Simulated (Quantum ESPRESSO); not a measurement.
**A series of single points on SnTe**

System: SnTe (Pm-3m, 2 atoms in the cell).
Method: Kohn-Sham DFT of a periodic cell, PBE, SSSP 1.3 efficiency PBE, no spin polarisation (Quantum ESPRESSO 7.5).

The 7 runs differ only in the geometry, by an even scaling of the cell at fixed fractional positions. The structure derives from a Materials Project entry.

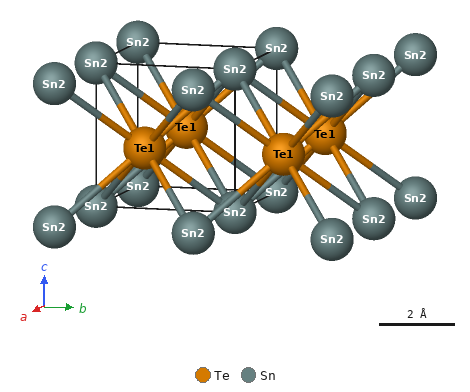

Figure 1. The structure of run 4 (ball-and-stick view of the cell of the calculation, repeated 2 × 2 × 1, seen slightly off an axis; atoms are numbered from 1 in the order of the input). An atom can appear more than once, as a periodic image.

### Input of run 4
```
&CONTROL
  calculation = 'scf'
  prefix = 'pwscf'
  outdir = './tmp'
  pseudo_dir = './pseudo'
  tprnfor = .true.
  tstress = .true.
  disk_io = 'nowf'
/
&SYSTEM
  ibrav = 0
  nat = 2
  ntyp = 2
  ecutwfc = 60
  ecutrho = 480
  nbnd = 16
  occupations = 'smearing'
  smearing = 'fd'
  degauss = 0.00367493
/
&ELECTRONS
  conv_thr = 4d-10
  electron_maxstep = 120
  mixing_beta = 0.5
/
ATOMIC_SPECIES
Te   127.6000 Te_pbe_v1.uspp.F.UPF
Sn   118.7100 Sn_pbe_v1.uspp.F.UPF
CELL_PARAMETERS angstrom
   3.9047000000    0.0000000000    0.0000000000
   0.0000000000    3.9047000000    0.0000000000
   0.0000000000    0.0000000000    3.9047000000
ATOMIC_POSITIONS crystal
Te     0.5000000000    0.5000000000    0.5000000000
Sn     0.0000000000    0.0000000000    0.0000000000
K_POINTS automatic
7 7 7 0 0 0
```

Command:
```bash
OMP_NUM_THREADS=1 pw.x -in pw.in > pw.out
```

Lattice vectors (Å) and fractional positions of run 4:
```
   3.904700    0.000000    0.000000
   0.000000    3.904700    0.000000
   0.000000    0.000000    3.904700
Te  0.500000  0.500000  0.500000
Sn  0.000000  0.000000  0.000000
```

Run 5 differs from it as follows:
```diff
-   3.9047000000    0.0000000000    0.0000000000
-   0.0000000000    3.9047000000    0.0000000000
-   0.0000000000    0.0000000000    3.9047000000
+   3.9305596940    0.0000000000    0.0000000000
+   0.0000000000    3.9305596940    0.0000000000
+   0.0000000000    0.0000000000    3.9305596940
```

### Results, with one run withheld

```tsv
run	volume per atom (Å³)	free energy per atom, from the lowest run given (meV)	pressure (GPa)
1	27.981	2.97	1.29
2	28.576	0.00	0.33
3	29.172	0.30	−0.49
4	29.767	3.38	−1.17
5	30.362	?	?
6	30.958	16.37	−2.27
7	31.553	25.62	−2.71
```

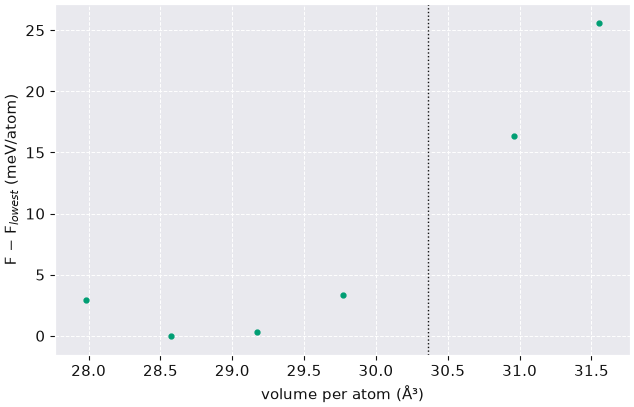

Figure 2. Free energy per atom of the runs given; the dotted line marks run 5.

Estimate the energy of run 5 from the others.

A cubic polynomial in V^(−2/3) (the Birch–Murnaghan form), fitted to the 6 runs given, misses them by at most 0.01 meV per atom. With x = V^(−2/3) − 0.10445 Å⁻², it reads F = 2.403 − 2683.6 x + 6.6484e+05 x² + 8.0198e+06 x³ (meV per atom). At run 5 it gives 8.85 meV per atom, and the run itself gives 8.86. The slope of the fit gives a pressure −dF/dV of −1.76 GPa there, and the run prints −1.76 GPa. The fit has its minimum at 28.813 Å³ per atom, where V d²F/dV² gives 39.8 GPa: the bulk modulus at this level, since symmetry fixes the shape and the positions.

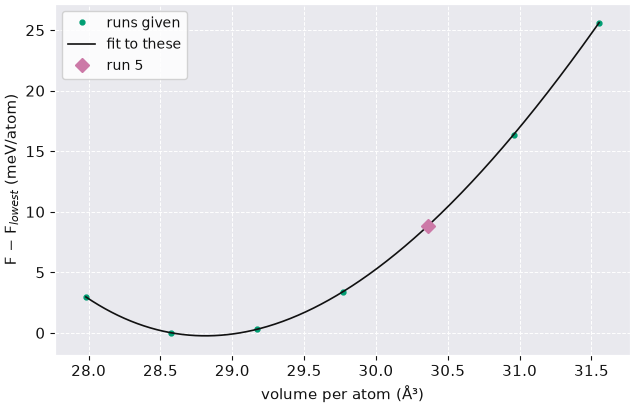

Figure 3. The fit and the withheld run.

### Some lines of the output (run 5)
```
[...]
     total energy              =    -189.54341073 Ry
     total energy              =    -189.72649399 Ry
     total energy              =    -189.74644557 Ry
     total energy              =    -189.74722286 Ry
     total energy              =    -189.74731344 Ry
     total energy              =    -189.74735607 Ry
     total energy              =    -189.74737999 Ry
     total energy              =    -189.74738043 Ry
     total energy              =    -189.74738042 Ry
     the Fermi energy is     8.0675 ev
!    total energy              =    -189.74738043 Ry
     The total energy is F=E-TS. E is the sum of the following terms:
     Computing stress (Cartesian axis) and pressure
          total   stress  (Ry/bohr**3)                   (kbar)     P=      -17.65
```

Run times: 7 timed runs behind this (PBE single point; inputs of 2 atoms) took 22 to 29 s of wall time each (median 26 s), on one thread of Arm Neoverse V1. The hosts were shared with other jobs, which can slow a run.
